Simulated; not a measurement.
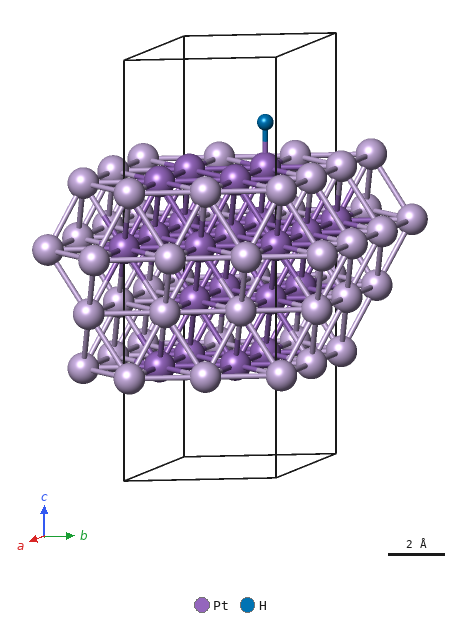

*The starting structure (ball-and-stick view of the cell of the calculation, with the vacuum cut short, seen slightly off an axis; neighbours outside the cell are drawn fainter). An atom can appear more than once, as a periodic image.*

Near neighbours in the periodic cell (some may lie outside the picture): Pt has 9 Pt at 2.78 to 2.80 Å; Pt has 12 Pt at 2.77 to 2.80 Å; Pt has 1 H at 1.68 Å and 9 Pt at 2.78 to 2.80 Å; H has 1 Pt at 1.68 Å.

## Run report: Pt$_{16}$H, geometry relaxation (part 1 of 3)

- system: Pt$_{16}$H (slab, 17 atoms in the cell)
- method: DFT PBE+D3(BJ), scalar-relativistic, plane waves, PAW, no spin polarisation

The structure derives from an entry of the Crystallography Open Database. The input holds or restrains some coordinates.

Input
```yaml
crystal:
  lattice:
    - [5.555888461, 0.0, 0.0]
    - [-2.7779442305, 4.8115405478, 0.0]
    - [0.0, 0.0, 25.8045458987]
  atoms:
    - { symbol: Pt, position: [0.3333333333, 0.1666666667, 0.329399325] }
    - { symbol: Pt, position: [0.3333333333, 0.6666666667, 0.329399325] }
    - { symbol: Pt, position: [0.8333333333, 0.1666666667, 0.329399325] }
    - { symbol: Pt, position: [0.8333333333, 0.6666666667, 0.329399325] }
    - { symbol: Pt, position: [0.6666666667, 0.3333333333, 0.4172978671] }
    - { symbol: Pt, position: [0.6666666667, 0.8333333333, 0.4172978671] }
    - { symbol: Pt, position: [0.1666666667, 0.3333333333, 0.4172978671] }
    - { symbol: Pt, position: [0.1666666667, 0.8333333333, 0.4172978671] }
    - { symbol: Pt, position: [0.0, 0.5, 0.5046029143] }
    - { symbol: Pt, position: [0.0, 0.0, 0.5046029143] }
    - { symbol: Pt, position: [0.5, 0.5, 0.5046029143] }
    - { symbol: Pt, position: [0.5, 0.0, 0.5046029143] }
    - { symbol: Pt, position: [0.3333333333, 0.6666666667, 0.5935036549] }
    - { symbol: Pt, position: [0.3333333333, 0.1666666667, 0.5935036549] }
    - { symbol: Pt, position: [0.8333333333, 0.6666666667, 0.5935036549] }
    - { symbol: Pt, position: [0.8333333333, 0.1666666667, 0.5935036549] }
    - { symbol: H, position: [0.3333333333, 0.6666666667, 0.6586084627] }
basis:
  ecutwfc: 420
kpoints:
  mp_grid: { grid: [6, 6, 1] }
hamiltonian:
  xc: pbe
  dispersion: d3bj
scf:
  occupations: { method: gaussian, width: 0.1 }
output:
  forces: true
  eigenvalues: true
  write_density: true
  write_potential: true
  elf: true
  volumetric_format: npy
relax:
  adjacent_minimum: "off"
  f_tol: 0.03
  max_steps: 70
  constraints: [{ sites: [0, 1, 2, 3, 4, 5, 6, 7] }]
efield:
  axis: 3
  dipole_correction: true
```

Launched with:
```bash
dft run input.yaml --threads 4 --pin off --max-ram 10240MiB --backend cpu --events-out ev --progress --plain --runs-dir out
```

Log
```
Engine: dft, x86_64-unknown-linux-gnu
Pseudopotentials: kind: paw
Pseudopotential: Pt, paw, valence charge 18, recommended cutoff 420 eV (normal), Pt.paw
Pseudopotential: H, paw, valence charge 1, recommended cutoff 420 eV (normal), H.paw
Functional definition: PBE
  parameter kappa = 0.804
  parameter beta = 0.06672455060314922
  exchange = pbe_x(kappa = kappa, mu = beta*pi^2/3)
  correlation = pbe_c(beta = beta)
Crystal: 17 atoms, lattice volume = 689.817 Å³
Basis set: ecut = 420 eV, 13539 PW (Γ), exchange–correlation on 80×80×360 points (8 copies of the dense FFT grid, shifted against one another)
Bands: 174, of which v1, the nominal top of the filled ones, is band 145 counted from 1 (144 counted from 0)
Symmetry: 6 space group operations
Space group: P3m1 (ITA 156), of the structure as read, at distance tolerance 8.8e-5 Å
k-points: 7 of 36 (time reversal used)
Non-local potential: Pt, projectors of the file, l = 0: 3, l = 1: 2, l = 2: 2, l = 3: 1
Non-local potential: H, projectors of the file, l = 0: 2, l = 1: 1
PAW form: soft (Blöchl's): semilocal exchange-correlation on the pseudo side does not see the compensation charge
PAW one-centre angular grid: Pt, 590 points (default); XC on 64 Gauss nodes
PAW one-centre angular grid: H, 110 points (default); XC on 64 Gauss nodes
Initial density: superposition of atomic densities (neutral atoms: chi_scale 0, normalization atom), corrected by the library's trained network
Initial wavefunctions: pseudopotential atomic-orbital guess
Functional: x = pbe(κ = 0.804, μ = 0.2195149727645171), c = pbe(β = 0.06672455060314922)
SCF iter   1: F=—  HF=-200389.058006 eV  |F-HF|=—  |Δ(HF+E_count)|=         —  Δρ=6.99e-3  dr2=1.96e0  ethr=1.77e-3  p=0.009 e·Å  D=2.46e-3 V/Å  ΔV_dip=-0.06 eV  dr2_dipole=3.18e-1  V_vac-E_F(+/−)=5.15/5.22 eV  ⟨swp⟩=7.3  Hψ=5091  notcnv=0  defer=46
efield: sawtooth ramp at fractional position 0.9440 (placed from the atoms, in the widest stretch of the axis that holds none; the zero of the levels goes with the place), width 0.1000; the density the first Hamiltonian is built on has a dipole p = 0.009 e·Å; the dipole correction subtracts the counter field D = 2.46e-3 V/Å, which shifts the + side's vacuum level by -0.06 eV against the − side's; the planar-averaged density in the ramp window peaks in size at 1.5e-5 e/Å³
preconditioner: auto → LDOS  [metal: Δε(μ)=0.017 eV  Ē_g=7.317 eV  σ=0.100 eV  W_gap=0.09  n_scr=150 (ndim 8)  ℏωp=17.9 eV  f_vac=0.592  D(μ)=24.11/eV (n_scr^D=176)  β→1.0]
SCF iter   2: F=—  HF=-200389.043074 eV  |F-HF|=—  |Δ(HF+E_count)|=   1.49e-2  Δρ=3.43e-3  dr2=1.47e-1  ethr=6.78e-4  p=0.028 e·Å  D=7.22e-3 V/Å  ΔV_dip=-0.19 eV  dr2_dipole=1.71e-2  V_vac-E_F(+/−)=5.53/5.71 eV  ⟨swp⟩=2.0  Hψ=1425  notcnv=0  defer=108
SCF iter   3: F=—  HF=-200389.041633 eV  |F-HF|=—  |Δ(HF+E_count)|=   1.44e-3  Δρ=1.87e-3  dr2=1.81e-1  ethr=5.10e-5  p=0.029 e·Å  D=7.66e-3 V/Å  ΔV_dip=-0.20 eV  dr2_dipole=1.68e-3  V_vac-E_F(+/−)=5.35/5.54 eV  ⟨swp⟩=3.1  Hψ=2293  notcnv=0  defer=108
SCF iter   4: F=—  HF=-200389.026973 eV  |F-HF|=—  |Δ(HF+E_count)|=   1.47e-2  Δρ=7.47e-4  dr2=1.24e-2  ethr=5.10e-5  p=0.032 e·Å  D=8.27e-3 V/Å  ΔV_dip=-0.21 eV  dr2_dipole=1.43e-6  V_vac-E_F(+/−)=5.45/5.66 eV  ⟨swp⟩=2.0  Hψ=1645  notcnv=0  defer=108
SCF iter   5: F=—  HF=-200389.025588 eV  |F-HF|=—  |Δ(HF+E_count)|=   1.38e-3  Δρ=3.77e-4  dr2=2.72e-3  ethr=4.30e-6  p=0.031 e·Å  D=8.09e-3 V/Å  ΔV_dip=-0.21 eV  dr2_dipole=5.42e-5  V_vac-E_F(+/−)=5.44/5.65 eV  ⟨swp⟩=2.3  Hψ=1876  notcnv=0  defer=92
SCF iter   6: F=—  HF=-200389.025369 eV  |F-HF|=—  |Δ(HF+E_count)|=   2.19e-4  Δρ=1.37e-4  dr2=8.60e-4  ethr=9.40e-7  p=0.031 e·Å  D=8.07e-3 V/Å  ΔV_dip=-0.21 eV  dr2_dipole=1.78e-5  V_vac-E_F(+/−)=5.44/5.65 eV  ⟨swp⟩=2.1  Hψ=1637  notcnv=0  defer=92
SCF iter   7: F=—  HF=-200389.025338 eV  |F-HF|=—  |Δ(HF+E_count)|=   3.11e-5  Δρ=6.54e-5  dr2=1.19e-4  ethr=2.97e-7  p=0.031 e·Å  D=8.06e-3 V/Å  ΔV_dip=-0.21 eV  dr2_dipole=3.69e-6  V_vac-E_F(+/−)=5.44/5.65 eV  ⟨swp⟩=1.7  Hψ=1166  notcnv=0  defer=92
SCF iter   8: F=—  HF=-200389.025348 eV  |F-HF|=—  |Δ(HF+E_count)|=   9.94e-6  Δρ=2.85e-5  dr2=2.41e-5  ethr=4.13e-8  p=0.031 e·Å  D=8.08e-3 V/Å  ΔV_dip=-0.21 eV  dr2_dipole=8.84e-8  V_vac-E_F(+/−)=5.44/5.65 eV  ⟨swp⟩=2.0  Hψ=1647  notcnv=0  defer=92
SCF iter   9: F=-200389.025346 eV  HF=-200389.025347 eV  |F-HF|=8.97e-7  |Δ(HF+E_count)|=   1.26e-6  Δρ=1.02e-5  dr2=1.96e-6  ethr=7.79e-9  p=0.031 e·Å  D=8.08e-3 V/Å  ΔV_dip=-0.21 eV  dr2_dipole=1.50e-9  V_vac-E_F(+/−)=5.44/5.65 eV  ⟨swp⟩=22.7  Hψ=11856  notcnv=0
SCF 1 converged in 9 iterations: F = -200389.025346 eV  dr2 = 1.96e-6
  greatest PAW one-centre occupation: 1.000 electrons in one spin orbital (limit 2), on the Pt atom at site 12 (counted from 0), in its partial waves of l = 0
relax step   1: F+E_penalty+E_count = -200389.02534586 eV  Δ(F+E_penalty+E_count) = +0.000e0 eV  max|allowed force component| = 2.161e0 eV/Å  Δτ_max = 0.0000 Å  (9 SCF iters, dr2 threshold 2.25e-5 eV, accepted)
Initial density: handed on by an earlier stage of this run
Initial wavefunctions: those handed on with the density
iter 1 solved again at ethr=7.14e-5 eV; its pass at ethr=3.10e-3 eV (dr2=2.06e-1 eV) is discarded
SCF iter   1: F=—  HF=-200389.177850 eV  |F-HF|=—  |Δ(HF+E_count)|=         —  Δρ=8.00e-3  dr2=1.82e-1  ethr=7.14e-5  p=0.031 e·Å  D=8.08e-3 V/Å  ΔV_dip=-0.21 eV  dr2_dipole=1.44e-2  V_vac-E_F(+/−)=5.45/5.66 eV  ⟨swp⟩=2.0  Hψ=4292  notcnv=0  defer=124
efield: sawtooth ramp at fractional position 0.9440 (handed on by an earlier solve), width 0.1000; the density the first Hamiltonian is built on has a dipole p = 0.031 e·Å; the dipole correction subtracts the counter field D = 8.08e-3 V/Å, which shifts the + side's vacuum level by -0.21 eV against the − side's; the planar-averaged density in the ramp window peaks in size at 2.1e-6 e/Å³
preconditioner: auto → LDOS  [metal: Δε(μ)=0.056 eV  Ē_g=7.394 eV  σ=0.100 eV  W_gap=0.31  n_scr=150 (ndim 8)  ℏωp=17.9 eV  f_vac=0.591  D(μ)=24.06/eV (n_scr^D=176)  β→1.0]
SCF iter   2: F=—  HF=-200389.161675 eV  |F-HF|=—  |Δ(HF+E_count)|=   1.62e-2  Δρ=1.49e-3  dr2=1.86e-2  ethr=6.30e-5  p=0.022 e·Å  D=5.83e-3 V/Å  ΔV_dip=-0.15 eV  dr2_dipole=2.74e-6  V_vac-E_F(+/−)=5.51/5.66 eV  ⟨swp⟩=2.3  Hψ=2107  notcnv=0  defer=124
SCF iter   3: F=—  HF=-200389.159234 eV  |F-HF|=—  |Δ(HF+E_count)|=   2.44e-3  Δρ=6.90e-4  dr2=8.36e-3  ethr=6.45e-6  p=0.035 e·Å  D=9.22e-3 V/Å  ΔV_dip=-0.24 eV  dr2_dipole=1.91e-4  V_vac-E_F(+/−)=5.42/5.66 eV  ⟨swp⟩=2.9  Hψ=2332  notcnv=0  defer=125
SCF iter   4: F=—  HF=-200389.157625 eV  |F-HF|=—  |Δ(HF+E_count)|=   1.61e-3  Δρ=2.49e-4  dr2=1.06e-3  ethr=2.89e-6  p=0.031 e·Å  D=8.23e-3 V/Å  ΔV_dip=-0.21 eV  dr2_dipole=9.46e-6  V_vac-E_F(+/−)=5.44/5.65 eV  ⟨swp⟩=2.4  Hψ=1945  notcnv=0  defer=126
SCF iter   5: F=—  HF=-200389.157527 eV  |F-HF|=—  |Δ(HF+E_count)|=   9.84e-5  Δρ=1.21e-4  dr2=3.15e-4  ethr=3.68e-7  p=0.032 e·Å  D=8.30e-3 V/Å  ΔV_dip=-0.21 eV  dr2_dipole=1.08e-5  V_vac-E_F(+/−)=5.44/5.65 eV  ⟨swp⟩=2.6  Hψ=2058  notcnv=0  defer=126
SCF iter   6: F=—  HF=-200389.157524 eV  |F-HF|=—  |Δ(HF+E_count)|=   2.53e-6  Δρ=7.41e-5  dr2=1.52e-4  ethr=1.09e-7  p=0.031 e·Å  D=8.24e-3 V/Å  ΔV_dip=-0.21 eV  dr2_dipole=3.04e-6  V_vac-E_F(+/−)=5.44/5.66 eV  ⟨swp⟩=2.3  Hψ=1512  notcnv=0  defer=126
SCF iter   7: F=-200389.157510 eV  HF=-200389.157526 eV  |F-HF|=1.57e-5  |Δ(HF+E_count)|=   1.80e-6  Δρ=2.90e-5  dr2=1.98e-5  ethr=3.46e-8  p=0.031 e·Å  D=8.20e-3 V/Å  ΔV_dip=-0.21 eV  dr2_dipole=5.35e-7  V_vac-E_F(+/−)=5.44/5.65 eV  ⟨swp⟩=20.7  Hψ=12162  notcnv=0
SCF 2 converged in 7 iterations: F = -200389.157510 eV  dr2 = 1.98e-5
relax step   2: F+E_penalty+E_count = -200389.15751039 eV  Δ(F+E_penalty+E_count) = -1.322e-1 eV  max|allowed force component| = 8.509e-1 eV/Å  Δτ_max = 0.1566 Å  (7 SCF iters, dr2 threshold 1.00e-4 eV, accepted)
SCF iter   1: F=—  HF=-200389.175647 eV  |F-HF|=—  |Δ(HF+E_count)|=         —  Δρ=2.87e-3  dr2=1.62e-2  ethr=8.26e-5  p=0.031 e·Å  D=8.20e-3 V/Å  ΔV_dip=-0.21 eV  dr2_dipole=2.52e-4  V_vac-E_F(+/−)=5.44/5.65 eV  ⟨swp⟩=2.9  Hψ=2521  notcnv=0  defer=130
efield: sawtooth ramp at fractional position 0.9440 (handed on by an earlier solve), width 0.1000; the density the first Hamiltonian is built on has a dipole p = 0.031 e·Å; the dipole correction subtracts the counter field D = 8.20e-3 V/Å, which shifts the + side's vacuum level by -0.21 eV against the − side's; the planar-averaged density in the ramp window peaks in size at 2.8e-6 e/Å³
preconditioner: auto → LDOS  [metal: Δε(μ)=0.028 eV  Ē_g=7.403 eV  σ=0.100 eV  W_gap=0.15  n_scr=150 (ndim 8)  ℏωp=17.9 eV  f_vac=0.592  D(μ)=24.45/eV (n_scr^D=176)  β→1.0]
SCF iter   2: F=—  HF=-200389.174001 eV  |F-HF|=—  |Δ(HF+E_count)|=   1.65e-3  Δρ=5.89e-4  dr2=2.51e-3  ethr=5.59e-6  p=0.034 e·Å  D=8.90e-3 V/Å  ΔV_dip=-0.23 eV  dr2_dipole=5.71e-5  V_vac-E_F(+/−)=5.42/5.65 eV  ⟨swp⟩=3.0  Hψ=2412  notcnv=0  defer=130
SCF iter   3: F=—  HF=-200389.173379 eV  |F-HF|=—  |Δ(HF+E_count)|=   6.22e-4  Δρ=2.46e-4  dr2=1.32e-3  ethr=8.69e-7  p=0.033 e·Å  D=8.58e-3 V/Å  ΔV_dip=-0.22 eV  dr2_dipole=3.71e-5  V_vac-E_F(+/−)=5.43/5.65 eV  ⟨swp⟩=3.0  Hψ=2432  notcnv=0  defer=130
SCF iter   4: F=—  HF=-200389.173174 eV  |F-HF|=—  |Δ(HF+E_count)|=   2.04e-4  Δρ=7.59e-5  dr2=6.59e-5  ethr=4.58e-7  p=0.031 e·Å  D=8.20e-3 V/Å  ΔV_dip=-0.21 eV  dr2_dipole=2.05e-6  V_vac-E_F(+/−)=5.44/5.65 eV  ⟨swp⟩=2.1  Hψ=1934  notcnv=0  defer=130
SCF iter   5: F=-200389.173131 eV  HF=-200389.173169 eV  |F-HF|=3.85e-5  |Δ(HF+E_count)|=   5.46e-6  Δρ=2.74e-5  dr2=4.28e-5  ethr=1.57e-8  p=0.031 e·Å  D=8.24e-3 V/Å  ΔV_dip=-0.21 eV  dr2_dipole=1.71e-7  V_vac-E_F(+/−)=5.44/5.65 eV  ⟨swp⟩=21.6  Hψ=13726  notcnv=0
SCF 3 converged in 5 iterations: F = -200389.173131 eV  dr2 = 4.28e-5
relax step   3: F+E_penalty+E_count = -200389.17313050 eV  Δ(F+E_penalty+E_count) = -1.562e-2 eV  max|allowed force component| = 2.090e-2 eV/Å  Δτ_max = 0.0512 Å  (5 SCF iters, dr2 threshold 4.53e-5 eV, accepted)
iter 1 solved again at ethr=1.48e-8 eV; its pass at ethr=3.10e-3 eV (dr2=4.28e-5 eV) is discarded
SCF iter   1: F=—  HF=-200389.173189 eV  |F-HF|=—  |Δ(HF+E_count)|=         —  Δρ=2.74e-5  dr2=4.28e-5  ethr=1.48e-8  p=0.031 e·Å  D=8.24e-3 V/Å  ΔV_dip=-0.21 eV  dr2_dipole=1.75e-7  V_vac-E_F(+/−)=5.44/5.65 eV  ⟨swp⟩=1.0  Hψ=2870  notcnv=0
efield: sawtooth ramp at fractional position 0.9440 (handed on by an earlier solve), width 0.1000; the density the first Hamiltonian is built on has a dipole p = 0.031 e·Å; the dipole correction subtracts the counter field D = 8.24e-3 V/Å, which shifts the + side's vacuum level by -0.21 eV against the − side's; the planar-averaged density in the ramp window peaks in size at 3.0e-6 e/Å³
preconditioner: auto → LDOS  [metal: Δε(μ)=0.029 eV  Ē_g=7.400 eV  σ=0.100 eV  W_gap=0.16  n_scr=150 (ndim 8)  ℏωp=17.9 eV  f_vac=0.592  D(μ)=24.47/eV (n_scr^D=176)  β→1.0]
SCF iter   2: F=—  HF=-200389.173173 eV  |F-HF|=—  |Δ(HF+E_count)|=   1.63e-5  Δρ=3.65e-5  dr2=2.40e-5  ethr=1.48e-8  p=0.031 e·Å  D=8.15e-3 V/Å  ΔV_dip=-0.21 eV  dr2_dipole=1.48e-6  V_vac-E_F(+/−)=5.44/5.65 eV  ⟨swp⟩=2.0  Hψ=1769  notcnv=0
SCF iter   3: F=—  HF=-200389.173169 eV  |F-HF|=—  |Δ(HF+E_count)|=   4.19e-6  Δρ=1.13e-5  dr2=6.08e-6  ethr=8.30e-9  p=0.031 e·Å  D=8.22e-3 V/Å  ΔV_dip=-0.21 eV  dr2_dipole=4.70e-8  V_vac-E_F(+/−)=5.44/5.65 eV  ⟨swp⟩=2.0  Hψ=1768  notcnv=0
SCF iter   4: F=—  HF=-200389.173169 eV  |F-HF|=—  |Δ(HF+E_count)|=   3.61e-7  Δρ=3.95e-6  dr2=9.11e-7  ethr=2.10e-9  p=0.031 e·Å  D=8.21e-3 V/Å  ΔV_dip=-0.21 eV  dr2_dipole=1.59e-8  V_vac-E_F(+/−)=5.44/5.65 eV  ⟨swp⟩=2.1  Hψ=1428  notcnv=0
iter 5 did not close the SCF: its close was put off until two iterations running show no level that it waits for move by more than its bar (scf_convergence_deferred on its scf_iter line)
SCF iter   5: F=-200389.173169 eV  HF=-200389.173169 eV  |F-HF|=2.86e-8  |Δ(HF+E_count)|=   4.37e-8  Δρ=1.22e-6  dr2=3.30e-8  ethr=3.46e-11  p=0.031 e·Å  D=8.21e-3 V/Å  ΔV_dip=-0.21 eV  dr2_dipole=4.21e-10  V_vac-E_F(+/−)=5.44/5.65 eV  ⟨swp⟩=14.3  Hψ=10251  notcnv=0
iter 6 did not close the SCF: its close was put off until two iterations running show no level that it waits for move by more than its bar (scf_convergence_deferred on its scf_iter line)
SCF iter   6: F=-200389.173169 eV  HF=-200389.173169 eV  |F-HF|=2.03e-8  |Δ(HF+E_count)|=   3.17e-8  Δρ=6.02e-7  dr2=6.06e-9  ethr=1.14e-11  p=0.031 e·Å  D=8.21e-3 V/Å  ΔV_dip=-0.21 eV  dr2_dipole=2.20e-10  V_vac-E_F(+/−)=5.44/5.65 eV  ⟨swp⟩=10.3  Hψ=8250  notcnv=0
SCF iter   7: F=-200389.173169 eV  HF=-200389.173169 eV  |F-HF|=9.55e-9  |Δ(HF+E_count)|=   1.41e-8  Δρ=3.24e-7  dr2=2.18e-9  ethr=2.10e-12  p=0.031 e·Å  D=8.21e-3 V/Å  ΔV_dip=-0.21 eV  dr2_dipole=7.38e-11  V_vac-E_F(+/−)=5.44/5.65 eV  ⟨swp⟩=8.9  Hψ=7596  notcnv=0
SCF 4 converged in 7 iterations: F = -200389.173169 eV  dr2 = 2.18e-9
relax step   4: F+E_penalty+E_count = -200389.17316935 eV  Δ(F+E_penalty+E_count) = -3.885e-5 eV  max|allowed force component| = 2.111e-2 eV/Å  Δτ_max = 0.0000 Å  (7 SCF iters, accepted)
```

Run time: a run of the PBE+D3(BJ) relaxation behind this (17 atoms in its input) took 70 s on 4 threads of Intel Xeon Platinum 8488C (Sapphire Rapids), with a peak memory of 2.6 GiB. The host was shared, and the program was a development build.
